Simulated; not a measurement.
Structure data:

```yaml
crystal:
  lattice:
    - [4.32968, 0.00000, 0.00000]
    - [0.00000, 4.32968, 0.00000]
    - [0.00000, 0.00000, 4.32968]
  atoms:
    - { symbol: Nb, position: [0.50000, 0.00000, 0.00000] }
    - { symbol: N, position: [0.00000, 0.00000, 0.00000] }
    - { symbol: Nb, position: [0.50000, 0.50000, 0.50000] }
    - { symbol: N, position: [0.00000, 0.50000, 0.50000] }
    - { symbol: Nb, position: [0.00000, 0.00000, 0.50000] }
    - { symbol: N, position: [0.50000, 0.00000, 0.50000] }
    - { symbol: Nb, position: [0.00000, 0.50000, 0.00000] }
    - { symbol: N, position: [0.50000, 0.50000, 0.00000] }
```

> Before looking at a picture, describe the arrangement of atoms.

The solid is NbN. The symmetry is that of Fm-3m (No. 225), on a face-centred cubic lattice. The arrangement is known as rock salt (NaCl type). Counting shared atoms by their share gives 4 Nb, 4 N, or 8 atoms. Each Nb has six N in an octahedral arrangement at 2.16 Å. Each N atom is coordinated by six Nb in an octahedral arrangement at 2.16 Å. Some metal-metal contacts may not be counted. The bonds build a three-dimensional framework.

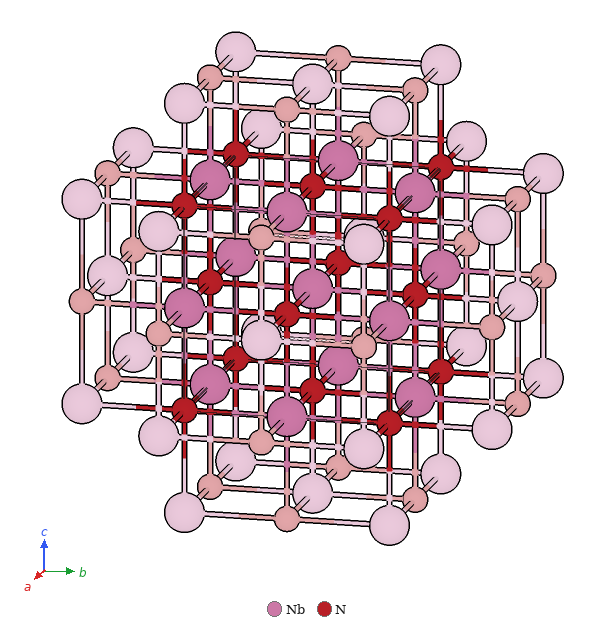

An orthographic ball-and-stick view of the structure, slightly off an axis. The outline marks the conventional unit cell. Atoms of adjacent cells appear where they bond to atoms in the box, in fainter colours.

Provenance: a structure as deposited in the Crystallography Open Database. The cell was then strained or its atoms displaced on purpose. An electronic-structure calculation with the program was run on it.

At this level of theory the cell isn't at rest (compressed, at 7 GPa), so its distances can differ from those at equilibrium, the more so the softer the solid.

Cost: the run behind this (2 atoms in its input) took 13 s of wall time on one thread of Arm Neoverse N1, with a peak memory of 0.43 GiB. The command was `dft run input.yaml --threads 1 --pin off --max-ram 3072MiB --backend cpu --events-out ev --progress --plain --runs-dir out`. The host was shared, so the time is rough. The program was a development build.
